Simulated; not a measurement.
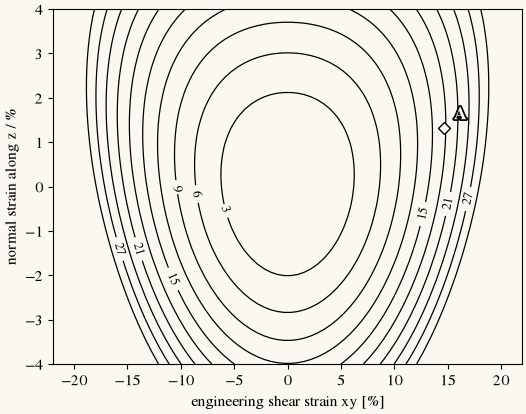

CdF₂ (Fm-3m, No. 225; 3 atoms in the cell). 
- The energy is mapped over two homogeneous strains (x, y and z along the cube axes).
- First axis: engineering shear strain xy. Second axis: normal strain along z.
- Nothing is relaxed (fractional coordinates fixed).
- Grid: 7 × 7 points; 28 points were computed and 21 follow by symmetry.
- Points are written as (first, second).
- All energies are given in meV/atom relative to the lowest grid point.
- Method: DFT PBE, scalar-relativistic, plane waves, PAW. Settings: cutoff 520 eV, k-mesh 8×8×8, gaussian smearing 0.05 eV, no spin polarisation.

Drawn: contour lines labelled in meV/atom (none above 30), the point A. Between grid points the surface is interpolated.

Q: Which way does the force act at A, and how strong is it?

A: A, at (14.7 %, 1.33 %), is not a stationary point. The computed force is 2.6 meV/atom for each 1 % towards smaller values of engineering shear strain xy and nearly zero along normal strain along z.

Cost: the run behind this (3 atoms in its input) took 4.2 min on one thread of Arm Neoverse N1. Launch command: `dft run input.yaml --threads 1 --pin off --max-ram 2048MiB --backend cpu --events-out ev --progress --plain --runs-dir out`. The host was shared with other jobs. The program was a development build.
